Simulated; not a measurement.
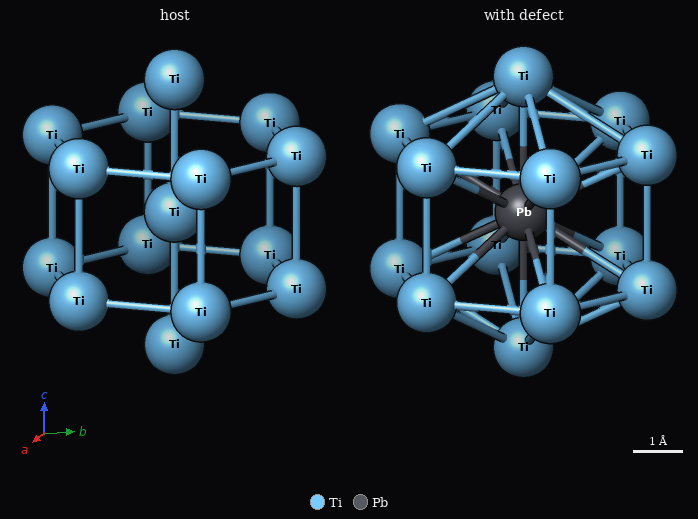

Left: perfect Ti. Right: the same region with one point defect, after relaxing the atoms in a supercell of 27 sites. Style: ball-and-stick. Shown: the atoms within 3.8 Å of one point, slightly off an axis.

Method: DFT PBE, scalar-relativistic, plane waves, PAW. Settings: plane-wave cutoff 420 eV; k-point mesh 4 × 4 × 3; occupations gaussian; smearing width 0.1 eV; no spin polarisation. The cell is small and the k-mesh coarse, so the numbers are rough. The axes drawn are those of the host's conventional cell.

**Which defect is it?**

A titanium atom is replaced by lead.

The charge state of the cell is 0.

**How does the lattice respond?**

In the host the Ti atom has 14 Ti at 2.83 to 3.00 Å; the Pb atom ends with 14 Ti at 2.90 to 3.04 Å. Of the host's atoms, a titanium atom moves furthest from its site, by 0.06 Å. Relaxing the atoms from the host's sites lowers the energy by 0.16 eV. At a tolerance of 0.02 Å the relaxed supercell has space group P6/mmm.

Wall time of the runs with 27 atoms in the input, where recorded: PBE single point, 7.8 s; PBE relaxation, 53 s. They ran on 4 threads of Intel Xeon Platinum 8581C (Emerald Rapids). This isn't a like-for-like benchmark. The machines were shared, so the times are rough. The program was a development build.
